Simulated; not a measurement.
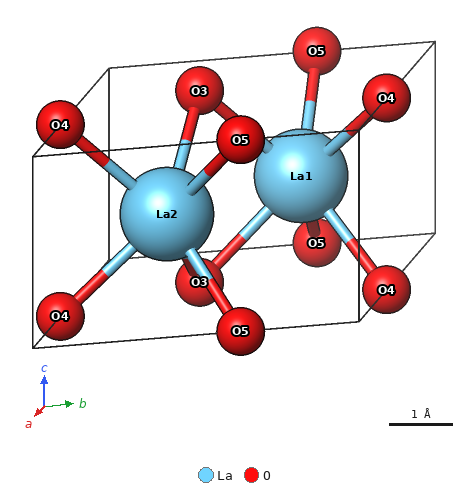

The input geometry of the first run (ball-and-stick view of the cell of the calculation, seen slightly off an axis; atoms are numbered from 1 in the order of the input). Near neighbours in the crystal (not all of them lie inside the picture): La has 6 O at 2.36 Å; O has 4 La at 2.36 Å.

## La2O3: a changed input and its effect

System: La2O3 (5 atoms in the cell).
Method of the first run: DFT, PBE, plane waves, PAW, spin-orbit coupling, Ueff = 6 eV on La f.

The structure derives from an entry of the Crystallography Open Database. Text and figures count atoms from 1; the logs count them from 0 in places.

Input file, the first run:
```yaml
crystal:
  lattice:
    - [5.453513261049, 2.886756013263e-11, 0.0]
    - [-2.72675663055, 4.72288102393, 0.0]
    - [0.0, 0.0, 3.1782172957]
  atoms:
    - { symbol: La, position: [0.3333333333333, 0.6666666666667, 0.4997022647] }
    - { symbol: La, position: [0.6666666666667, 0.3333333333333, 0.5002977353] }
    - { symbol: O, position: [0.3624504473, 0.3624504473, 0.0] }
    - { symbol: O, position: [0.6375495527, 0.0, 0.0] }
    - { symbol: O, position: [0.0, 0.6375495527, 0.0] }
basis:
  ecutwfc: 420
  ecutrho_ratio: 4
kpoints:
  mp_grid: { grid: [6, 6, 8] }
hamiltonian:
  xc: pbe
  hubbard: { sites: [{ species: La, l: f, u_eff: 6.0 }], double_counting: fll }
scf:
  occupations: { method: gaussian, width: 0.05 }
output:
  forces: true
  stress: true
magnetization:
  noncollinear: true
  spin_orbit: true
```

Command:
```bash
dft run input.yaml --threads 8 --pin off --max-ram 15360MiB --backend cpu --events-out ev --progress --plain --runs-dir out
```

Hardware: 8 threads of Arm Neoverse V2, 24 GiB of memory available, shared host.

Output, shortened to warnings, some set-up lines, iterations and results (the first run):
```
Basis set: ecut = 420 eV, 1589 PW (Γ), exchange–correlation on 80×80×48 points (8 copies of the dense FFT grid, shifted against one another)
Symmetry: 6 space group operations + 6 with time reversal
k-points: 44 of 288 (time reversal used)
Initial density: superposition of atomic densities (chi_scale 0.1, normalization cell, long waves kept (reshape's long-wave potential 0.01 eV rms))
[...]
SCF iter   1: F=—  HF=-14218.683560 eV  |F-HF|=—  |Δ(HF+E_count)|=         —  Δρ=5.12e-2  dr2=3.55e0  dr2_m=0.00e0 (ungated)  ethr=3.10e-3  |M|=0.00e0 ∫|m|=0.00e0 μB  …
SCF iter   2: F=—  HF=-14218.202017 eV  |F-HF|=—  |Δ(HF+E_count)|=   4.82e-1  Δρ=3.38e-2  dr2=1.96e0  dr2_m=0.00e0 (ungated)  ethr=3.10e-3  |M|=0.00e0 ∫|m|=0.00e0 μB  …
SCF iter   3: F=—  HF=-14217.729312 eV  |F-HF|=—  |Δ(HF+E_count)|=   4.73e-1  Δρ=2.58e-2  dr2=5.52e-1  dr2_m=0.00e0 (ungated)  ethr=3.10e-3  |M|=0.00e0 ∫|m|=0.00e0 μB  …
SCF iter   4: F=—  HF=-14217.615355 eV  |F-HF|=—  |Δ(HF+E_count)|=   1.14e-1  Δρ=5.03e-3  dr2=2.74e-2  dr2_m=0.00e0 (ungated)  ethr=1.38e-3  |M|=0.00e0 ∫|m|=0.00e0 μB  …
SCF iter   5: F=—  HF=-14217.634585 eV  |F-HF|=—  |Δ(HF+E_count)|=   1.92e-2  Δρ=1.45e-3  dr2=1.72e-3  dr2_m=0.00e0 (ungated)  ethr=6.84e-5  |M|=0.00e0 ∫|m|=0.00e0 μB  …
SCF iter   6: F=—  HF=-14217.637316 eV  |F-HF|=—  |Δ(HF+E_count)|=   2.73e-3  Δρ=3.07e-4  dr2=9.91e-5  dr2_m=0.00e0 (ungated)  ethr=4.29e-6  |M|=0.00e0 ∫|m|=0.00e0 μB  …
SCF iter   7: F=—  HF=-14217.637788 eV  |F-HF|=—  |Δ(HF+E_count)|=   4.72e-4  Δρ=8.14e-5  dr2=6.90e-6  dr2_m=0.00e0 (ungated)  ethr=2.48e-7  |M|=0.00e0 ∫|m|=0.00e0 μB  …
SCF iter   8: F=—  HF=-14217.637815 eV  |F-HF|=—  |Δ(HF+E_count)|=   2.71e-5  Δρ=1.47e-5  dr2=1.63e-7  dr2_m=0.00e0 (ungated)  ethr=1.72e-8  |M|=0.00e0 ∫|m|=0.00e0 μB  …
SCF iter   9: F=-14217.637816 eV  HF=-14217.637816 eV  |F-HF|=1.13e-8  |Δ(HF+E_count)|=   7.60e-7  Δρ=2.55e-6  dr2=4.59e-9  dr2_m=0.00e0 (ungated)  ethr=2.50e-10  |M|=0.00e0 …
SCF 1 converged in 9 iterations: F = -14217.637816 eV  dr2 = 4.59e-9
SCF converged after 9 iterations
Magnetization: |M| = 0.0000 μB,  M = (+0.0000, +0.0000, +0.0000) μB
Absolute magnetization: 0.0000 μB (∫|m|)
  site 0: m = (+0.0000, +0.0000, +0.0000) μB, |m| = 0.0000 μB  (R = 0.97 Å)
  site 1: m = (+0.0000, +0.0000, +0.0000) μB, |m| = 0.0000 μB  (R = 0.97 Å)
  site 2: m = (+0.0000, +0.0000, +0.0000) μB, |m| = 0.0000 μB  (R = 0.97 Å)
  site 3: m = (+0.0000, +0.0000, +0.0000) μB, |m| = 0.0000 μB  (R = 0.97 Å)
  site 4: m = (+0.0000, +0.0000, +0.0000) μB, |m| = 0.0000 μB  (R = 0.97 Å)
Free energy (F): -14217.637816 eV
Harris-Foulkes:  -14217.637816 eV  (|F-HF|=1.13e-8)
Internal energy: -14217.637816 eV  (E = F + TS)
E sigma→0 (E₀):  -14217.637816 eV
Fermi energy:    11.173876 eV
--- Per-component energies (eV) ---
  E_band       = -26.172807
  E_kinetic    = 931.973142
  E_local      = -1893.479548  (includes V_loc(G=0)·N_el)
  E_nonlocal   = 333.431288
  E_hartree    = 712.301704
  E_xc         = -509.752925
  E_vxc        = -590.249042  (∫ρ·V_xc dr)
  E_hubbard    = 1.145349  (on-site DFT+U / exact-exchange correction)
  E_vhub       = 1.127088  (the Hubbard potential's part of the band-sum identity)
  E_paw        = -11316.213070  (= ΣΔE_a)
  E_vpaw       = -233.585360  (= ΣTr[D̂ρ^β])
  E_aug_tail   = 0.007327  (compensation charges beyond the density's cutoff)
  E_ewald      = -2477.051084
  E_smearing   = -0.000000  (= −TS)
  E_closure    = 0.000000  (closes the sum)
  Σ components = -14217.637816   (vs F -14217.637816, Δ=0.00e0)
--- Hubbard shell moments (per corrected site; Tr N, ν in electrons; μ in μ_B) ---
  shell 0: Tr N=0.1939  μ_S=(+0.0000, -0.0000, +0.0000)  μ_L=(+0.0000, +0.0000, +0.0000)  μ=(+0.0000, +0.0000, +0.0000)  ν=0.0002 along (-0.000, +0.000, +1.000)
  shell 1: Tr N=0.1939  μ_S=(+0.0000, -0.0000, +0.0000)  μ_L=(+0.0000, -0.0000, +0.0000)  μ=(+0.0000, -0.0000, +0.0000)  ν=0.0002 along (+0.000, -0.000, +1.000)
--- Forces (eV/Å), atoms counted from 1 ---
  atom   1  La    -0.00000000    -0.00000000     0.00349035
  atom   2  La    -0.00000000    -0.00000000    -0.00349035
  atom   3  O     -0.07427243    -0.12864363     0.00000000
  atom   4  O      0.14854487     0.00000000     0.00000000
  atom   5  O     -0.07427243     0.12864363    -0.00000000
  max |Σ_I F_I| component: 1.39e-17 eV/Å
--- Stress (GPa, compression-positive) ---
       26.168378       0.000000      -0.000000
        0.000000      26.168378      -0.000000
       -0.000000      -0.000000      26.908929
  P = ⅓ Tr σ = 26.4152 GPa (264.152 kbar)
Occupation matrices written to [file]
```

For the second run the input was changed thus:
```diff
-  mp_grid: { grid: [6, 6, 8] }
+  mp_grid: { grid: [4, 4, 5] }
-  hubbard: { sites: [{ species: La, l: f, u_eff: 6.0 }], double_counting: fll }
+  mixing: { preconditioner: none }
+  write_density: true
+  write_potential: true
+  elf: true
+  volumetric_format: npy
```

What does this change do to the results?

The total energies belong to different models, so their difference says nothing on which is more stable or more accurate. The pressure goes from 26.42 to 22.26 GPa. The largest force goes from 0.149 to 0.005 eV/Å. The number of SCF iterations is the same. The irreducible k-points go from 44 to 14. On the same kind of shared host the second run took about 0.47 times as long.

Output, shortened to warnings, some set-up lines, iterations and results (the second run):
```
Basis set: ecut = 420 eV, 1589 PW (Γ), exchange–correlation on 80×80×48 points (8 copies of the dense FFT grid, shifted against one another)
Symmetry: 6 space group operations + 6 with time reversal
k-points: 14 of 80 (time reversal used)
Initial density: superposition of atomic densities (chi_scale 0.1, normalization cell, long waves kept (reshape's long-wave potential 0.01 eV rms))
[...]
SCF iter   1: F=—  HF=-14220.707522 eV  |F-HF|=—  |Δ(HF+E_count)|=         —  Δρ=6.60e-2  dr2=5.91e0  dr2_m=0.00e0 (ungated)  ethr=3.10e-3  |M|=0.00e0 ∫|m|=0.00e0 μB  …
SCF iter   2: F=—  HF=-14219.375645 eV  |F-HF|=—  |Δ(HF+E_count)|=    1.33e0  Δρ=3.31e-2  dr2=1.37e0  dr2_m=0.00e0 (ungated)  ethr=3.10e-3  |M|=0.00e0 ∫|m|=0.00e0 μB  …
SCF iter   3: F=—  HF=-14219.134141 eV  |F-HF|=—  |Δ(HF+E_count)|=   2.42e-1  Δρ=2.04e-2  dr2=3.23e-1  dr2_m=0.00e0 (ungated)  ethr=3.10e-3  |M|=0.00e0 ∫|m|=0.00e0 μB  …
SCF iter   4: F=—  HF=-14219.135062 eV  |F-HF|=—  |Δ(HF+E_count)|=   9.21e-4  Δρ=7.49e-3  dr2=2.46e-2  dr2_m=0.00e0 (ungated)  ethr=8.08e-4  |M|=0.00e0 ∫|m|=0.00e0 μB  …
SCF iter   5: F=—  HF=-14219.151588 eV  |F-HF|=—  |Δ(HF+E_count)|=   1.65e-2  Δρ=1.49e-3  dr2=2.16e-3  dr2_m=0.00e0 (ungated)  ethr=6.14e-5  |M|=0.00e0 ∫|m|=0.00e0 μB  …
SCF iter   6: F=—  HF=-14219.151665 eV  |F-HF|=—  |Δ(HF+E_count)|=   7.74e-5  Δρ=3.25e-4  dr2=5.29e-5  dr2_m=0.00e0 (ungated)  ethr=5.39e-6  |M|=0.00e0 ∫|m|=0.00e0 μB  …
SCF iter   7: F=—  HF=-14219.151771 eV  |F-HF|=—  |Δ(HF+E_count)|=   1.05e-4  Δρ=4.08e-5  dr2=1.50e-6  dr2_m=0.00e0 (ungated)  ethr=1.32e-7  |M|=0.00e0 ∫|m|=0.00e0 μB  …
SCF iter   8: F=—  HF=-14219.151771 eV  |F-HF|=—  |Δ(HF+E_count)|=   2.81e-7  Δρ=1.19e-5  dr2=1.44e-7  dr2_m=0.00e0 (ungated)  ethr=3.75e-9  |M|=0.00e0 ∫|m|=0.00e0 μB  …
SCF iter   9: F=-14219.151771 eV  HF=-14219.151771 eV  |F-HF|=1.72e-9  |Δ(HF+E_count)|=   1.99e-8  Δρ=1.40e-6  dr2=2.15e-9  dr2_m=0.00e0 (ungated)  ethr=2.50e-10  |M|=0.00e0 …
SCF 1 converged in 9 iterations: F = -14219.151771 eV  dr2 = 2.15e-9
SCF converged after 9 iterations
Magnetization: |M| = 0.0000 μB,  M = (+0.0000, +0.0000, +0.0000) μB
Absolute magnetization: 0.0000 μB (∫|m|)
  site 0: m = (+0.0000, +0.0000, +0.0000) μB, |m| = 0.0000 μB  (R = 0.97 Å)
  site 1: m = (+0.0000, +0.0000, +0.0000) μB, |m| = 0.0000 μB  (R = 0.97 Å)
  site 2: m = (+0.0000, +0.0000, +0.0000) μB, |m| = 0.0000 μB  (R = 0.97 Å)
  site 3: m = (+0.0000, +0.0000, +0.0000) μB, |m| = 0.0000 μB  (R = 0.97 Å)
  site 4: m = (+0.0000, +0.0000, +0.0000) μB, |m| = 0.0000 μB  (R = 0.97 Å)
Free energy (F): -14219.151771 eV
Harris-Foulkes:  -14219.151771 eV  (|F-HF|=1.72e-9)
Internal energy: -14219.151771 eV  (E = F + TS)
E sigma→0 (E₀):  -14219.151771 eV
Fermi energy:    10.959026 eV
--- Per-component energies (eV) ---
  E_band       = -25.972541
  E_kinetic    = 929.644440
  E_local      = -1896.408826  (includes V_loc(G=0)·N_el)
  E_nonlocal   = 338.552153
  E_hartree    = 713.910422
  E_xc         = -507.944178
  E_vxc        = -588.013094  (∫ρ·V_xc dr)
  E_paw        = -11319.861999  (= ΣΔE_a)
  E_vpaw       = -237.575354  (= ΣTr[D̂ρ^β])
  E_aug_tail   = 0.007301  (compensation charges beyond the density's cutoff)
  E_ewald      = -2477.051084
  E_smearing   = -0.000000  (= −TS)
  E_closure    = 0.000000  (closes the sum)
  Σ components = -14219.151771   (vs F -14219.151771, Δ=0.00e0)
--- Forces (eV/Å), atoms counted from 1 ---
  atom   1  La    -0.00000000    -0.00000000     0.00266694
  atom   2  La     0.00000000     0.00000000    -0.00266694
  atom   3  O      0.00225368     0.00390348     0.00000000
  atom   4  O     -0.00450735    -0.00000000     0.00000000
  atom   5  O      0.00225368    -0.00390348     0.00000000
  max |Σ_I F_I| component: 1.99e-17 eV/Å
--- Stress (GPa, compression-positive) ---
       22.272718       0.000000      -0.000000
        0.000000      22.272718      -0.000000
       -0.000000      -0.000000      22.248639
  P = ⅓ Tr σ = 22.2647 GPa (222.647 kbar)
```

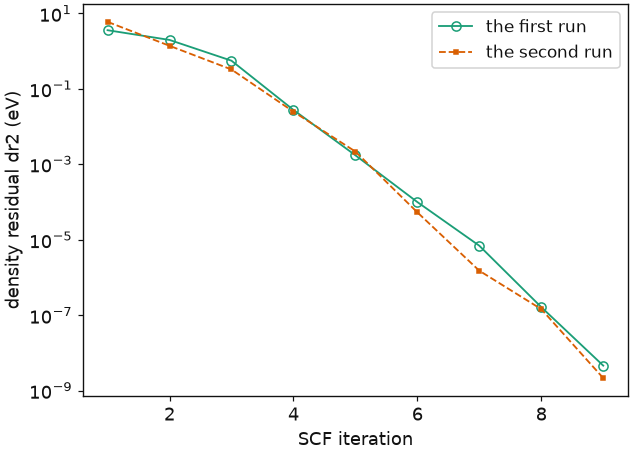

Convergence of the two runs: density residual dr2 against the SCF iteration. The first run takes 9 iterations in all, and the second run takes 9.

The two runs side by side:

| quantity | the first run | the second run |
| --- | --- | --- |
| outcome | converged | converged |
| free energy per atom (eV) | −2843.5276 | −2843.8304 |
| net moment of the cell (μB) | 0.00 | 0.00 |
| absolute moment of the cell (μB) | 0.00 | 0.00 |
| pressure (GPa) | 26.42 | 22.26 |
| largest force (eV/Å) | 0.149 | 0.005 |
| SCF iterations | 9 | 9 |
| irreducible k-points | 44 | 14 |
| plane waves at Γ | 1589 | 1589 |
| gap on the mesh (eV) | – | 1.77 |
| wall time (shared host) | 9.2 s | 4.3 s |

For the first run: The cell is under a pressure of 26 GPa at this level, so it is not at its volume of zero pressure. For the second run: These settings are looser than, or depart from, a standard set-up, so the numbers are not reference values for this system.
